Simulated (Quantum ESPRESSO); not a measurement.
System: AlN, space group P6_3/mmc, 4 atoms in the cell. The cell is scaled at fixed shape and fractional positions. At 9.95 Å³/atom, a = 3.312 Å, c = 4.188 Å (hexagonal axes). Computed with Quantum ESPRESSO: PBEsol, GBRV 1.5 PBEsol, no spin polarisation, no spin-orbit coupling, 9×9×7 k mesh, 612 eV cutoff.

At 1.3 GPa the lowest conduction levels at the points plotted lie 3.34 eV (Γ) and 5.04 eV (K) above the valence top at Γ.

**How does each level move from −10.3 GPa to 11.3 GPa?**

Γ rises by 0.75 eV and K falls by 0.15 eV. Straight lines through the points have slopes of +34 at Γ and −7 at K (meV per GPa). The lowest is the one at Γ, over the whole range, so among these points the gap stays direct.

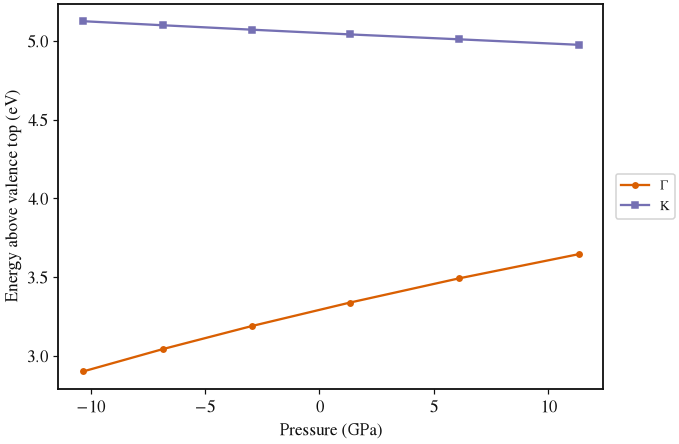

Lowest conduction level at each named k point, counted from the valence-band top at Γ.

```
 pressure  Γ (eV)  K (eV)  volume (Å³/atom)
−10.3 GPa    2.90    5.13             10.34
 −6.8 GPa    3.04    5.10             10.14
 −2.9 GPa    3.19    5.07              9.95
  1.3 GPa    3.34    5.04              9.75
  6.1 GPa    3.49    5.01              9.55
 11.3 GPa    3.65    4.98              9.35
```

LDA, GGA and most meta-GGA functionals understate gaps. The usual form of AlN is wurtzite. A mesh with an odd division misses points of the zone boundary, where a smaller gap can lie.

Run times: 6 timed runs behind this (PBEsol single point; inputs of 4 atoms) took 6.2 to 7.2 s of wall time each (median 6.4 s), on 2 MPI ranks of Intel Xeon 6975P-C (Granite Rapids). Launch command: `OMP_NUM_THREADS=1 mpirun -n 2 pw.x -nk 2 -in pw.in > pw.out`. The hosts were shared, so the times are rough. Quantum ESPRESSO was version 7.5.
